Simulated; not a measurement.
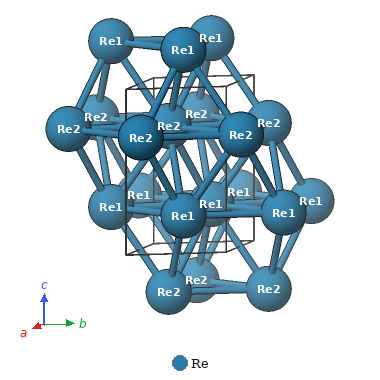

The system is Re (P6_3/mmc, No. 194; 2 atoms in the cell); the picture shows the reference structure. 
- The energy is mapped over two homogeneous strains (x along [1 0 0], y along [1 2 0], z along [0 0 1] of the conventional cell).
- First axis: engineering shear strain xz. Second axis: engineering shear strain yz.
- Nothing is relaxed (fractional coordinates fixed).
- The scan uses a 5 × 5 grid; 9 points were computed and 16 follow by symmetry.
- Points are written as (first, second).
- All energies are given in meV/atom relative to the lowest grid point.
- All numbers below come from DFT PBEsol, scalar-relativistic, plane waves, PAW. Settings: cutoff 420 eV, k-mesh 18×18×10 in the order of the run's cell vectors, gaussian smearing 0.15 eV, no spin polarisation.

Its coordinates:

```yaml
crystal:
  lattice:
    - [2.75030, 0.00000, 0.00000]
    - [-1.37515, 2.38183, 0.00000]
    - [0.00000, 0.00000, 4.44329]
  atoms:
    - { symbol: Re, position: [0.33333, 0.66667, 0.25000] }
    - { symbol: Re, position: [0.66667, 0.33333, 0.75000] }
```

The input of one point:

```yaml
crystal:
  lattice:
    - [2.7502953086, 0.0, 0.0]
    - [-1.3751476543, 2.3818256051, 0.0]
    - [0.0, 0.0, 4.4432902328]
  atoms:
    - { symbol: Re, position: [0.3333333333, 0.6666666667, 0.25] }
    - { symbol: Re, position: [0.6666666667, 0.3333333333, 0.75] }
basis:
  ecutwfc: 420
kpoints:
  mp_grid: { grid: [18, 18, 10] }
hamiltonian:
  xc: pbesol
scf:
  occupations: { method: gaussian, width: 0.15 }
output:
  forces: true
  stress: true
  eigenvalues: true
```

Range: engineering shear strain xz from −22 to 22 %; engineering shear strain yz from −22 to 22 %.

What landscape does the calculation give?

Answer. The lowest grid point is at (0 %, 0 %). No other kind of well shows on this grid. The highest grid point, (−22 %, −22 %), lies 638 meV/atom above the lowest. Round the minimum the contours are nearly round: the two directions are equally stiff and uncoupled.

```csv
"second ↓, first →",−22,−11,0,11,22
22,638,419,337,419,638
11,413,181,93,181,413
0,342,94,0,94,342
−11,413,181,93,181,413
−22,638,419,337,419,638
```

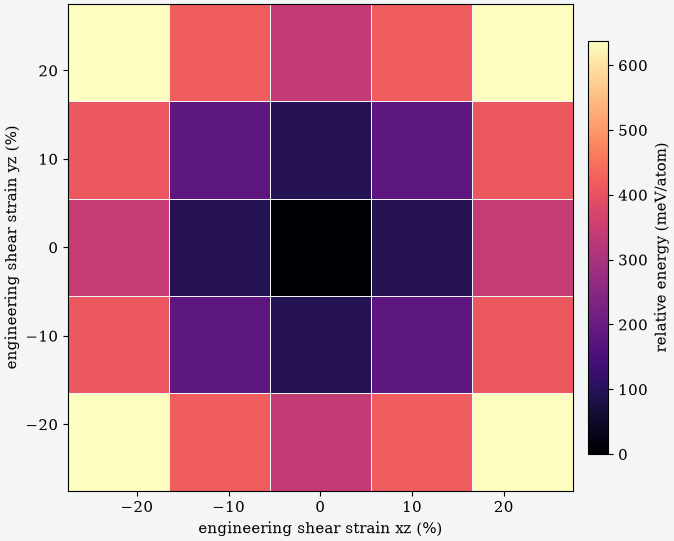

Drawn: one coloured cell a grid point.

The whole map (9 points run) took 4.5 min on 1 thread of Arm Neoverse V1 (shared host).
